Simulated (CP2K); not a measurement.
# KI (Fm-3m) in CP2K: settings compared, part 2 of 2

CP2K 2026.2.

### 3 Band structure, r2SCAN

ki_bands.inp reads:

```
&GLOBAL
  PROJECT ki_bands
  RUN_TYPE ENERGY_FORCE
  PRINT_LEVEL LOW
&END GLOBAL
&FORCE_EVAL
  METHOD QS
  STRESS_TENSOR ANALYTICAL
  &DFT
    BASIS_SET_FILE_NAME BASIS_MOLOPT_UZH
    POTENTIAL_FILE_NAME POTENTIAL_UZH
    &MGRID
      CUTOFF 675
      REL_CUTOFF 60
      NGRIDS 4
    &END MGRID
    &QS
      METHOD GPW
      EPS_DEFAULT 1.0E-9
    &END QS
    &KPOINTS
      SCHEME MONKHORST-PACK 7 7 7
      GAMMA_CENTERED T
      SYMMETRY T
      SYMMETRY_BACKEND SPGLIB
    &END KPOINTS
    &SCF
      SCF_GUESS ATOMIC
      EPS_SCF 1.0E-6
      MAX_SCF 100
      ADDED_MOS 10
      CHOLESKY OFF
      EPS_EIGVAL 1.0E-7
      &DIAGONALIZATION ON
        ALGORITHM STANDARD
      &END DIAGONALIZATION
      &MIXING ON
        METHOD BROYDEN_MIXING
        ALPHA 0.4
        BETA 1.5
        NBUFFER 8
      &END MIXING
      &SMEAR ON
        METHOD FERMI_DIRAC
        ELECTRONIC_TEMPERATURE 1160.45
      &END SMEAR
    &END SCF
    &XC
      &XC_FUNCTIONAL
        &MGGA_X_R2SCAN
        &END MGGA_X_R2SCAN
        &MGGA_C_R2SCAN
        &END MGGA_C_R2SCAN
      &END XC_FUNCTIONAL
    &END XC
    &PRINT
      &KPOINTS ON
      &END KPOINTS
      &MULLIKEN ON
      &END MULLIKEN
      &MO ON
        ENERGIES T
        OCCUPATION_NUMBERS T
        &EACH
          QS_SCF 0
        &END EACH
        ADD_LAST NUMERIC
      &END MO
      &BAND_STRUCTURE
        FILE_NAME bands.bs
        ADDED_MOS 2
        &KPOINT_SET
          UNITS B_VECTOR
          NPOINTS 8
          SPECIAL_POINT GAMMA 0.00000000 0.00000000 0.00000000
          SPECIAL_POINT X 0.50000000 0.00000000 0.50000000
          SPECIAL_POINT W 0.50000000 0.25000000 0.75000000
          SPECIAL_POINT K 0.37500000 0.37500000 0.75000000
          SPECIAL_POINT GAMMA 0.00000000 0.00000000 0.00000000
          SPECIAL_POINT L 0.50000000 0.50000000 0.50000000
          SPECIAL_POINT U 0.62500000 0.25000000 0.62500000
          SPECIAL_POINT W 0.50000000 0.25000000 0.75000000
          SPECIAL_POINT L 0.50000000 0.50000000 0.50000000
          SPECIAL_POINT K 0.37500000 0.37500000 0.75000000
        &END KPOINT_SET
        &KPOINT_SET
          UNITS B_VECTOR
          NPOINTS 8
          SPECIAL_POINT U 0.62500000 0.25000000 0.62500000
          SPECIAL_POINT X 0.50000000 0.00000000 0.50000000
        &END KPOINT_SET
      &END BAND_STRUCTURE
    &END PRINT
  &END DFT
  &SUBSYS
    &CELL
      A 4.9960983178 0.0000000000 0.0000000000
      B 2.4980491589 4.3267480630 0.0000000000
      C 2.4980491589 1.4422493543 4.0792971945
      PERIODIC XYZ
    &END CELL
    &COORD
      SCALED
      I   0.5000000000 0.5000000000 0.5000000000
      K   0.0000000000 0.0000000000 0.0000000000
    &END COORD
    &KIND I
      BASIS_SET TZVP-MOLOPT-SCAN-GTH-q7
      POTENTIAL GTH-SCAN-q7
    &END KIND
    &KIND K
      BASIS_SET TZVP-MOLOPT-SCAN-GTH-q9
      POTENTIAL GTH-SCAN-q9
    &END KIND
    &PRINT
      &ATOMIC_COORDINATES ON
      &END ATOMIC_COORDINATES
      &CELL ON
      &END CELL
      &SYMMETRY ON
      &END SYMMETRY
    &END PRINT
  &END SUBSYS
  &PRINT
    &FORCES ON
    &END FORCES
    &STRESS_TENSOR ON
    &END STRESS_TENSOR
  &END PRINT
&END FORCE_EVAL
```

Potentials or basis: POTENTIAL_UZH I GTH-SCAN-q7, K GTH-SCAN-q9; TZVP-MOLOPT-SCAN-GTH basis.

The run is started by

```bash
> OMP_NUM_THREADS=1 cp2k.psmp -i ki_bands.inp -o ki_bands.out
```

ki_bands.out:

```text

 CP2K| version string:                                       CP2K version 2026.2
 CP2K| Input file name                                              ki_bands.inp

 GLOBAL| Force Environment number                                              1
 GLOBAL| Basis set file name                                    BASIS_MOLOPT_UZH
 GLOBAL| Potential file name                                       POTENTIAL_UZH
 GLOBAL| MM Potential file name                                     MM_POTENTIAL
 GLOBAL| Coordinate file name                                      __STD_INPUT__
 GLOBAL| Method name                                                        CP2K
 GLOBAL| Project name                                                   ki_bands
 GLOBAL| Run type                                                   ENERGY_FORCE
 GLOBAL| FFT library                                                       FFTW3
 GLOBAL| Diagonalization library                                       ScaLAPACK
 GLOBAL| Cholesky decomposition library                                ScaLAPACK
 GLOBAL| DGEMM library                                                      BLAS
 GLOBAL| Direct generalized diagonalization requested                          F
[... 529 lines left out ...]
 KPOINTS| Number of k-points in set    2                                       9
 KPOINTS| In units of b-vector [2pi/Bohr]
 KPOINTS| Special point     1           U     0.625000     0.250000     0.625000
 KPOINTS| Special point     2           X     0.500000     0.000000     0.500000

 ENERGY| Total FORCE_EVAL ( QS ) energy [hartree]            -39.863111505282248

 FORCES| Atomic forces [hartree/bohr]
 FORCES|   Atom     x               y               z               |f|
 FORCES|      1  1.37822184E-11 -1.57326919E-12 -4.48129183E-12   1.45776094E-11
 FORCES|      2  3.45592109E-14  2.41595438E-14  8.01288373E-16   4.21742181E-14
 FORCES| Sum     1.38167776E-11 -1.54910964E-12 -4.48049054E-12
 FORCES| Total atomic force                                       1.46074597E-11

 STRESS| Analytical stress tensor [bar]
 STRESS|                        x                   y                   z
 STRESS|      x        1.90671569452E+03  -1.32006148509E-01  -9.37397112689E-02
 STRESS|      y       -1.32006148509E-01   1.90686493807E+03  -5.65977729408E-02
 STRESS|      z       -9.37397112689E-02  -5.65977729408E-02   1.90690455378E+03
 STRESS| 1/3 Trace                                             1.90682839546E+03
 STRESS| Determinant                                           6.93321754003E+09

 STRESS| Eigenvectors and eigenvalues of the analytical stress tensor [bar]
 STRESS|                        1                   2                   3
 STRESS| Eigenvalues   1.90659939400E+03   1.90694108221E+03   1.90694471017E+03
 STRESS|      x           0.812176163152     -0.583377377130     -0.006380898043
 STRESS|      y           0.475726626160      0.668557097505     -0.571590399270
 STRESS|      z           0.337718902594      0.461196534276      0.820514289700
```

bands.bs:

```text
# Set 1: 10 special points, 73 k-points, 20 bands
#  Special point 1          0.00000000     0.00000000     0.00000000  GAMMA
#  Special point 2          0.50000000     0.00000000     0.50000000  X
#  Special point 3          0.50000000     0.25000000     0.75000000  W
#  Special point 4          0.37500000     0.37500000     0.75000000  K
#  Special point 5          0.00000000     0.00000000     0.00000000  GAMMA
#  Special point 6          0.50000000     0.50000000     0.50000000  L
#  Special point 7          0.62500000     0.25000000     0.62500000  U
#  Special point 8          0.50000000     0.25000000     0.75000000  W
#  Special point 9          0.50000000     0.50000000     0.50000000  L
#  Special point 10         0.37500000     0.37500000     0.75000000  K
#  Point 1      Spin 1:     0.00000000     0.00000000     0.00000000       0.01369863
#   Band    Energy [eV]     Occupation
       1   -29.59107138     2.00000000
       2   -12.33705170     2.00000000
       3   -12.33705170     2.00000000
       4   -12.33705072     2.00000000
       5   -10.72199220     2.00000000
       6     0.02576671     2.00000000
[... 12 lines left out ...]
      19    17.39274507     0.00000000
      20    17.39274559     0.00000000
[... 1406 lines left out ...]
      19    15.15392235     0.00000000
      20    15.26904505     0.00000000
#  Point 66     Spin 1:     0.48437500     0.48437500     0.53125000       0.01369863
#   Band    Energy [eV]     Occupation
       1   -29.58893974     2.00000000
       2   -12.47989815     2.00000000
       3   -12.34054230     2.00000000
       4   -12.33994690     2.00000000
       5   -10.43809554     2.00000000
       6    -1.27382589     2.00000000
       7    -0.32103664     2.00000000
```

What came out:

| Item | Value |
| --- | --- |
| Free energy | -1084.7304 eV |
| Pressure | 0.2 GPa |
| Band gap on the k mesh | 4.57 eV, direct |
| Band gap along the path | 4.57 eV, direct |
| Mulliken charges | I -0.59; K +0.59 e |

Levels at the corners of the path, in eV from the valence-band top:
```
point  band 6  band 7  band 8  band 9  band 10  band 11
    Γ    0.00    0.00    0.00    4.57     7.69     7.69
    X   -1.01   -0.37   -0.37    5.88     6.55     9.09
    W   -0.74   -0.74   -0.59    7.31     7.31     7.46
    K   -0.87   -0.75   -0.38    6.46     7.45     8.42
    Γ    0.00    0.00    0.00    4.57     7.69     7.69
    L   -1.31   -0.33   -0.33    6.18     8.48     9.38
    U   -0.87   -0.75   -0.38    6.46     7.45     8.42
    W   -0.74   -0.74   -0.59    7.31     7.31     7.46
    L   -1.31   -0.33   -0.33    6.18     8.48     9.38
    K   -0.87   -0.75   -0.38    6.46     7.45     8.42
    U   -0.87   -0.75   -0.38    6.46     7.45     8.42
    X   -1.01   -0.37   -0.37    5.88     6.55     9.09
```

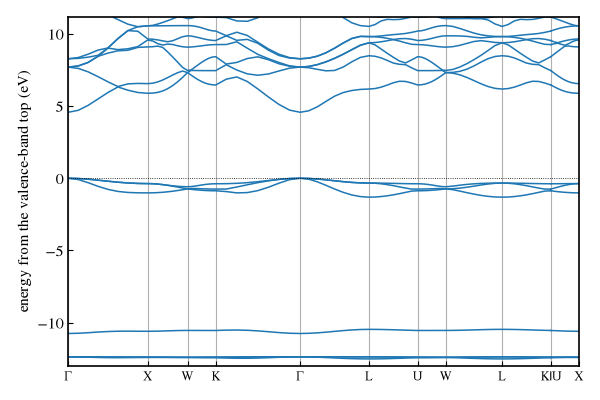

Bands along the path. Deeper bands lie below the picture.

Caveat: Mulliken charges move with the basis; spin-orbit coupling is left out, which moves the levels of the heavy elements; the basis of atomic orbitals isn't converged, which shifts pressures, moduli and gaps.

### 4 Comparison with measurements

Step 2. Against the measured gap of KI, 6.32 eV (a printed reference work, monograph), the calculated 3.75 eV is off by -2.57 eV. Spin-orbit coupling on I is left out. The value is that of PBEsol in an atomic basis (POTENTIAL_UZH I GTH-PBE-q7, K GTH-PBE-q9; TZVP-MOLOPT-PBE-GTH basis), whose error adds to the functional's,, without temperature or zero-point motion. Semilocal functionals fall short of measured gaps as a rule.

Step 3. A measured gap of KI is 6.32 eV (a printed reference work, monograph); the calculated 4.57 eV misses it by -1.75 eV. Spin-orbit coupling on I is left out. The value is that of r2SCAN in an atomic basis (POTENTIAL_UZH I GTH-SCAN-q7, K GTH-SCAN-q9; TZVP-MOLOPT-SCAN-GTH basis), whose error adds to the functional's,, without temperature or zero-point motion.
